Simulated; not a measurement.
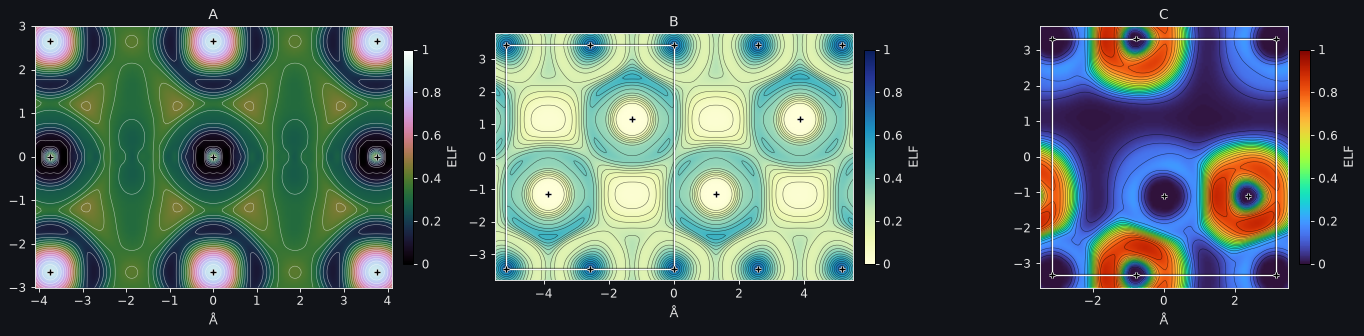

The electron localisation function of 3 systems, each on a plane through atoms (crosses mark nuclei in the plane).

Computed with DFT PBE, scalar-relativistic, plane waves, PAW.

System 1: NiSb, the (110) plane of the conventional cell. Space group P6₃/mmc; computed without spin polarisation.

```
CELL_PARAMETERS angstrom
3.97673 0.00000 0.00000
-1.98837 3.44395 0.00000
0.00000 0.00000 5.15564
ATOMIC_POSITIONS crystal
Ni 0.00000 0.00000 0.00000
Ni 0.00000 0.00000 0.50000
Sb 0.33333 0.66667 0.25000
Sb 0.66667 0.33333 0.75000
```

System 2: ZnS, the (110) plane of the conventional cell. Space group P6₃mc; a structure from a database of computed crystals, not necessarily the ambient phase.

```xyz
4
Lattice="3.8441 0.0000 0.0000 -1.9220 3.3291 0.0000 0.0000 0.0000 6.3046" Properties=species:S:1:pos:R:3 pbc="T T T"
Zn    0.0000    2.2194    0.0017
Zn    1.9221    1.1097    3.1540
S     0.0000    2.2194    2.3625
S     1.9221    1.1097    5.5149
```

System 3: GaFe$_{3}$, the (110) plane of the conventional cell. Space group Pm-3m; computed pressure about −11 GPa in this cell; spin-polarised.

Match each panel to its system.

Panel A is system 3, GaFe$_{3}$: the plane holds Ga and Fe. Ga–Fe (2.65 Å): the ELF is about 0.30 at the midpoint. Panel B is system 1, NiSb: the plane holds Ni and Sb. Ni–Ni (2.58 Å): the ELF is about 0.25 at the midpoint (no localised pair shows between them). Panel C is system 2, ZnS: the plane holds Zn and S. Zn–S (2.36 Å): the ELF peaks at about 0.90 in the valence shell of S, 0.8 Å from its nucleus, and is about 0.55 at the midpoint.

Wall time of the runs with 4 atoms in the input: PBE cell relaxation (2 runs), 24 to 35 s each on 1 to 2 threads of Arm Neoverse V2; PBE single point, 35 s on one thread of Arm Neoverse V1. Launch command of the longest: `dft run input.yaml --threads 1 --pin off --max-ram 2560MiB --backend cpu --events-out ev --progress --plain --runs-dir out`. Each time covers all that its run computed. The hosts were shared with other jobs. The program was a development build.
